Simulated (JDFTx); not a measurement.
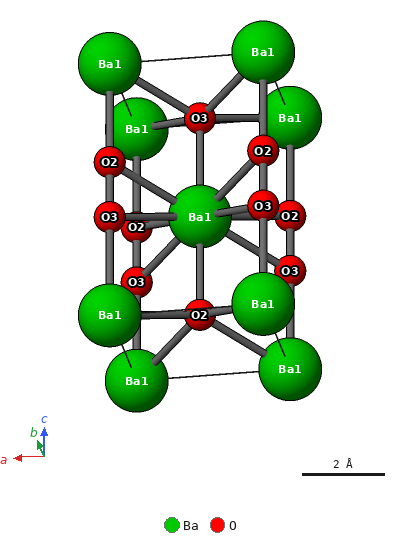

The input geometry (ball-and-stick view of the cell 2 times as large as that of the calculation, set on its symmetry axes, seen at an oblique angle; atoms are numbered from 1 in the order of the input). An atom can appear more than once, as a periodic image. Near neighbours in the periodic cell (some may lie outside the picture): Ba has 10 O at 2.65 to 2.79 Å; O has 5 Ba at 2.65 to 2.79 Å and 1 O at 1.48 Å.

**Band-structure run of BaO2**

BaO2 (I4/mmm, 3 atoms in the cell), computed with Kohn-Sham DFT of a periodic cell, PBEsol, SG15-PBE-1.2, no spin polarisation (JDFTx 1.7.0 (patched build)).

The structure derives from an entry of the Crystallography Open Database. The run did not end well.

Input
```
include BaO2.lattice
coords-type Lattice
include BaO2.ionpos

ion-species pseudo/Ba.upf
ion-species pseudo/O.upf
elec-cutoff 50 400
elec-ex-corr gga-PBEsol
elec-smearing Fermi 0.0018374661
elec-n-bands 17
electronic-minimize nIterations 30 energyDiffThreshold 1e-06
davidson-band-ratio 1.3
forces-output-coords Cartesian
include path.kpoints
symmetries none
fix-electron-density run.$VAR

dump-name bands.$VAR
dump End Ecomponents EigStats BandEigs Kpoints Forces
```

File BaO2.lattice
```
lattice \
   -3.5919914177     3.5919914177     3.5919914177 \
    3.5919914177    -3.5919914177     3.5919914177 \
    6.4048487542     6.4048487542    -6.4048487542
```

File BaO2.ionpos
```
ion Ba     0.0000000000     0.0000000000     0.0000000000 1
ion O      0.6093000000     0.6093000000     0.0000000000 1
ion O      0.3907000000     0.3907000000     0.0000000000 1
```

File path.kpoints
```
kpoint +0.0000000000 +0.0000000000 +0.0000000000 0.020000000000
kpoint +0.0000000000 +0.0000000000 +0.0833333333 0.020000000000
kpoint +0.0000000000 +0.0000000000 +0.1666666667 0.020000000000
kpoint +0.0000000000 +0.0000000000 +0.2500000000 0.020000000000
kpoint +0.0000000000 +0.0000000000 +0.3333333333 0.020000000000
kpoint +0.0000000000 +0.0000000000 +0.4166666667 0.020000000000
kpoint +0.0000000000 +0.0000000000 +0.5000000000 0.020000000000
kpoint -0.1572616499 +0.1572616499 +0.5000000000 0.020000000000
kpoint -0.2143847082 +0.2143847082 +0.4428769416 0.020000000000
kpoint -0.2715077666 +0.2715077666 +0.3857538833 0.020000000000
kpoint -0.3286308249 +0.3286308249 +0.3286308249 0.020000000000
kpoint -0.2816835642 +0.2816835642 +0.2816835642 0.020000000000
kpoint -0.2347363035 +0.2347363035 +0.2347363035 0.020000000000
kpoint -0.1877890428 +0.1877890428 +0.1877890428 0.020000000000
kpoint -0.1408417821 +0.1408417821 +0.1408417821 0.020000000000
kpoint -0.0938945214 +0.0938945214 +0.0938945214 0.020000000000
kpoint -0.0469472607 +0.0469472607 +0.0469472607 0.020000000000
kpoint +0.0000000000 +0.0000000000 +0.0000000000 0.020000000000
kpoint +0.1000000000 +0.1000000000 -0.1000000000 0.020000000000
kpoint +0.2000000000 +0.2000000000 -0.2000000000 0.020000000000
kpoint +0.3000000000 +0.3000000000 -0.3000000000 0.020000000000
kpoint +0.4000000000 +0.4000000000 -0.4000000000 0.020000000000
kpoint +0.5000000000 +0.5000000000 -0.5000000000 0.020000000000
kpoint +0.4428769416 +0.5571230584 -0.4428769416 0.020000000000
kpoint +0.3857538833 +0.6142461167 -0.3857538833 0.020000000000
kpoint +0.3286308249 +0.6713691751 -0.3286308249 0.020000000000
kpoint +0.2190872166 +0.6142461167 -0.2190872166 0.020000000000
kpoint +0.1095436083 +0.5571230584 -0.1095436083 0.020000000000
kpoint +0.0000000000 +0.5000000000 +0.0000000000 0.020000000000
kpoint +0.0416666667 +0.4583333333 +0.0416666667 0.020000000000
kpoint +0.0833333333 +0.4166666667 +0.0833333333 0.020000000000
kpoint +0.1250000000 +0.3750000000 +0.1250000000 0.020000000000
kpoint +0.1666666667 +0.3333333333 +0.1666666667 0.020000000000
kpoint +0.2083333333 +0.2916666667 +0.2083333333 0.020000000000
kpoint +0.2500000000 +0.2500000000 +0.2500000000 0.020000000000
kpoint +0.3125000000 +0.3125000000 +0.1481845875 0.020000000000
kpoint +0.3750000000 +0.3750000000 +0.0463691751 0.020000000000
kpoint +0.4375000000 +0.4375000000 -0.0554462374 0.020000000000
kpoint +0.5000000000 +0.5000000000 -0.1572616499 0.020000000000
kpoint +0.5000000000 +0.5000000000 -0.2062242713 0.020000000000
kpoint +0.5000000000 +0.5000000000 -0.2551868928 0.020000000000
kpoint +0.5000000000 +0.5000000000 -0.3041495142 0.020000000000
kpoint +0.5000000000 +0.5000000000 -0.3531121357 0.020000000000
kpoint +0.5000000000 +0.5000000000 -0.4020747571 0.020000000000
kpoint +0.5000000000 +0.5000000000 -0.4510373786 0.020000000000
kpoint +0.5000000000 +0.5000000000 -0.5000000000 0.020000000000
kpoint +0.0000000000 +0.0000000000 +0.5000000000 0.020000000000
kpoint +0.0833333333 +0.0833333333 +0.4166666667 0.020000000000
kpoint +0.1666666667 +0.1666666667 +0.3333333333 0.020000000000
kpoint +0.2500000000 +0.2500000000 +0.2500000000 0.020000000000
```

Machine: 1 thread of Intel Xeon (Sapphire Rapids), 192 GiB of memory available, shared host.

Launched with:
```bash
jdftx -c 1 -i bands.in -o bands.out
```

The program's output
```
*************** JDFTx 1.7.0 (patched build) ***************

Input parsed successfully to the following command list (including defaults):
[... the input with its defaults ...]

---------- Initializing the Grid ----------
R =
[     -3.59199      3.59199      3.59199  ]
[      3.59199     -3.59199      3.59199  ]
[      6.40485      6.40485     -6.40485  ]
unit cell volume = 330.552
G =
[ 2.82613e-17    0.87461   0.490502  ]
[    0.87461 2.82613e-17   0.490502  ]
[    0.87461    0.87461 5.99905e-18  ]
Minimum fftbox size, Smin = [  76  76  76  ]
Chosen fftbox size, S = [  80  80  80  ]

---------- Initializing tighter grid for wavefunction operations ----------
R =
[     -3.59199      3.59199      3.59199  ]
[      3.59199     -3.59199      3.59199  ]
[      6.40485      6.40485     -6.40485  ]
unit cell volume = 330.552
G =
[ 2.82613e-17    0.87461   0.490502  ]
[    0.87461 2.82613e-17   0.490502  ]
[    0.87461    0.87461 5.99905e-18  ]
Minimum fftbox size, Smin = [  56  56  56  ]
Chosen fftbox size, S = [  56  56  56  ]

---------- Exchange Correlation functional ----------
Initalized PBEsol GGA exchange.
Initalized PBEsol GGA correlation.

---------- Setting up pseudopotentials ----------
Width of ionic core gaussian charges (only for fluid interactions / plotting) set to 0

Reading pseudopotential file 'pseudo/Ba.upf':
  'Ba' pseudopotential, 'PBE' functional
  Generated using ONCVPSP code by D. R. Hamann
  10 valence electrons, 0 orbitals, 8 projectors, 602 radial grid points, with lMax = 3
  Core radius for overlap checks: 2.54 bohrs.

Reading pseudopotential file 'pseudo/O.upf':
  'O' pseudopotential, 'PBE' functional
  Generated using ONCVPSP code by D. R. Hamann
  6 valence electrons, 0 orbitals, 4 projectors, 602 radial grid points, with lMax = 1
  Core radius for overlap checks: 1.29 bohrs.

Initialized 2 species with 3 total atoms.

Folded 50 k-points by 1x1x1 to 50 k-points.

---------- Setting up k-points, bands, fillings ----------
No reducable k-points.
Computing the number of bands and number of electrons
Calculating initial fillings.
nElectrons:  22.000000   nBands: 17   nStates: 50

----- Setting up reduced wavefunction bases (one per k-point) -----
average nbasis = 5584.800 , ideal nbasis = 5581.982

---------- Setting up ewald sum ----------
Optimum gaussian width for ewald sums = 2.295777 bohr.
Real space sum over 1573 unit cells with max indices [  5  5  6  ]
Reciprocal space sum over 3375 terms with max indices [  7  7  7  ]

---------- Allocating electronic variables ----------
Reading n from file 'run.n' ... done
Initializing wave functions:  (No orbitals for LCAO)  bandwidth-limited random numbers

----------- Band structure minimization -------------
Minimization will be done independently for each quantum number.

---- Minimization of quantum number:     0  [ +0.0000000 +0.0000000 +0.0000000 ]  0.040000000 ----
BandDavidson: Iter:   0  Eband: +0.313707643446169
BandDavidson: Iter:   1  Eband: +0.171221832827464  dEband: -1.424858e-01
BandDavidson: Iter:   2  Eband: +0.131690764522218  dEband: -3.953107e-02
BandDavidson: Iter:   3  Eband: +0.119343605720559  dEband: -1.234716e-02
[... 1552 lines of inner loops ...]
BandDavidson: Iter:  30  Eband: +0.116989916640091  dEband: -3.042254e-06
BandDavidson: None of the convergence criteria satisfied after 30 iterations.
BandMinimize: None of the convergence criteria satisfied for 22 of 50 quantum numbers.
	FillingsUpdate:  mu: +0.360364981  nElectrons: 22.000000

Dumping 'bands.eigStats' ...
	eMin: -0.640300 at state 17 ( [ +0.000000 +0.000000 +0.000000 ] spin 0 )
	HOMO: +0.323265 at state 45 ( [ +0.500000 +0.500000 +0.500000 ] spin 0 )
	mu  : +0.360365
	LUMO: +0.394922 at state 22 ( [ +0.500000 +0.500000 +0.500000 ] spin 0 )
	eMax: +0.662080 at state 48 ( [ +0.166667 +0.166667 +0.333333 ] spin 0 )
	HOMO-LUMO gap: +0.071657
	Optical gap  : +0.071657 at state 45 ( [ +0.500000 +0.500000 +0.500000 ] spin 0 )
WARNING: the last solve of the electrons (or of bands or displaced states from it) ended unconverged.
Done!
```

What the run reported

```json
{"quantity": "outcome", "value": "not converged"}
{"quantity": "space group (tolerance 0.01 Å)", "value": "I4/mmm (139)"}
{"quantity": "electrons treated", "value": "22"}
{"quantity": "gap on the band path", "value": "1.95 eV"}
{"quantity": "wall time", "value": "3.2 min"}
{"quantity": "peak memory", "value": "0.17 GiB"}
```

The run did not converge. Its last values are not results. Notes on the run: WARNING: the last solve of the electrons (or of bands or displaced states from it) ended unconverged. Points of doubt noted for this run: coarse mesh; top bands loose at some k.
